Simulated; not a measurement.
System: YCoC, space group P4/mmm (No. 123).

Structure:
```
CELL_PARAMETERS angstrom
3.56793 0.00000 0.00000
0.00000 3.56793 0.00000
0.00000 0.00000 3.61911
ATOMIC_POSITIONS crystal
Y 0.00000 0.00000 0.00000
Co 0.50000 0.50000 0.50000
C 0.50000 0.50000 0.00000
```

Calculation: several magnetic starts of one crystal ranked at fixed atoms, signs over the magnetic atoms (u up, d down), a propagation vector with a half doubling the cell with reversed moments; plane-wave DFT of a periodic cell. Level: r2SCAN.

| setting | value |
| --- | --- |
| cell charge | 0 e |
| exact exchange fraction | 0 |
| potentials | PAW default |
| wave cutoff | 500 eV |
| k mesh | 12x12x12 |
| k shift | none |
| occupation rule | Gaussian |
| occupation width | 0.1 eV |

The k mesh is that of the cell as given; doubled cells use half as many points along the doubled vectors; key: 1 = non-magnetic; 2 = parallel large; 3 = antiferromagnetic doubled q=(0 1/2 1/2).

What does the calculation give for the energy above the lowest of each magnetic start?

Among these starts the lowest is no. 3; the next, no. 2, is 16.4 meV/atom higher. In rising order: no. 3 (0.0), no. 2 (16.4), no. 1 (51.3), in meV/atom. The largest site moment, in μB, is 0.000 for no. 1, 1.151 for no. 2 and 1.285 for no. 3. The final order is non-magnetic for no. 1, ferromagnetic for no. 2 and antiferromagnetic for no. 3.

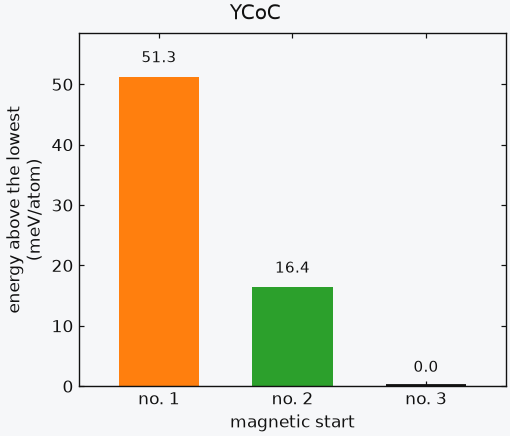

Caveats: not tested for a lower state; the state may not be the lowest.

Cost: 3 timed runs behind this (r2SCAN single point; inputs of 3 to 6 atoms) needed 40 s to 3.9 min of wall time each, on one thread of Arm Neoverse V1. Launch command: `dft run input.yaml --threads 1 --pin off --max-ram 2560MiB --backend cpu --events-out ev --progress --plain --runs-dir out`. The hosts were shared with other jobs. The program was a development build.
